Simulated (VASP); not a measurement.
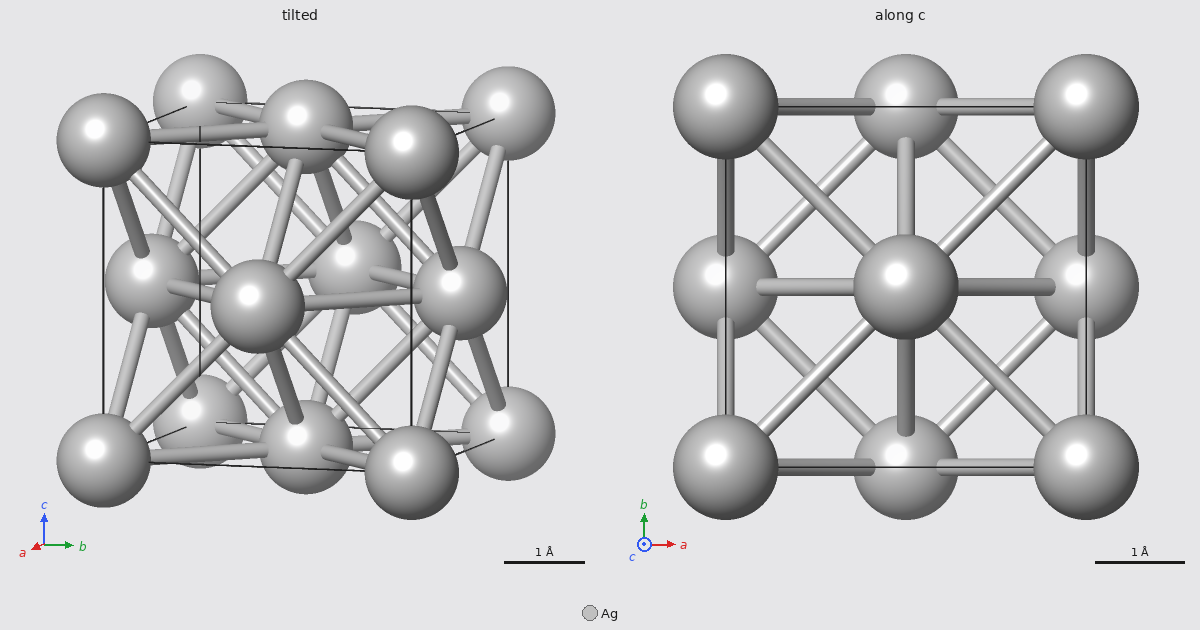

Ag, face-centred cubic (Cu type), space group Fm-3m (No. 225), a = 4.085 Å, b = 4.085 Å, c = 4.085 Å, α = 90.00°, β = 90.00°, γ = 90.00°. This ball-and-stick model is shown slightly off an axis and along the c axis. The conventional unit cell is drawn as a box. This one geometry was run with nine functionals. The cell is a structure as deposited in the Crystallography Open Database.

Alike in all runs: VASP 6.6.1; VASP's PAW PBE potentials, release 64 (Ag); cutoff 520 eV; k mesh 11 × 11 × 11 on the run's cell of 1 atom; occupations fermi-dirac, width 0.05 eV; no spin polarisation; no spin-orbit coupling. All runs are metallic. One further level without a band path is left out.

```tsv
level	pressure (GPa)
SCAN	-0.6
BLYP	12.1
MS2	-1.9
AM05	-2.9
r2SCAN	1.4
TPSS	0.0
LAK	?
revTPSS	-2.9
rSCAN	0.9
```

Fill in the row of LAK.

Pressure 12.4 GPa. That is the highest pressure of all.

Order the levels by the equilibrium volume that these pressures point to, smallest first.

AM05 and revTPSS (-2.9 GPa), MS2 (-1.9 GPa), SCAN (-0.6 GPa), TPSS (0.0 GPa), rSCAN (0.9 GPa), r2SCAN (1.4 GPa), BLYP (12.1 GPa), LAK (12.4 GPa). A higher pressure at one volume points to a larger equilibrium volume, as long as the bulk moduli are alike; rows a few tenths of a GPa apart can't be told apart.

Caveat: rows whose functional differs from that of their potentials carry a shift in pressure and volume, which can reorder them.

Run times: 9 timed runs behind this took 14 to 85 s of wall time each (median 61 s), on one MPI rank of various Intel Xeon processors. Of these: BLYP band structure, 14 s; rSCAN band structure, 46 s; LAK band structure, 55 s; r2SCAN band structure, 70 s; SCAN band structure, 74 s; revTPSS band structure, 85 s. Launch command: `mpirun -np 1 vasp_std > vasp.out`. This isn't a like-for-like benchmark. The hosts were shared, so the times are rough.
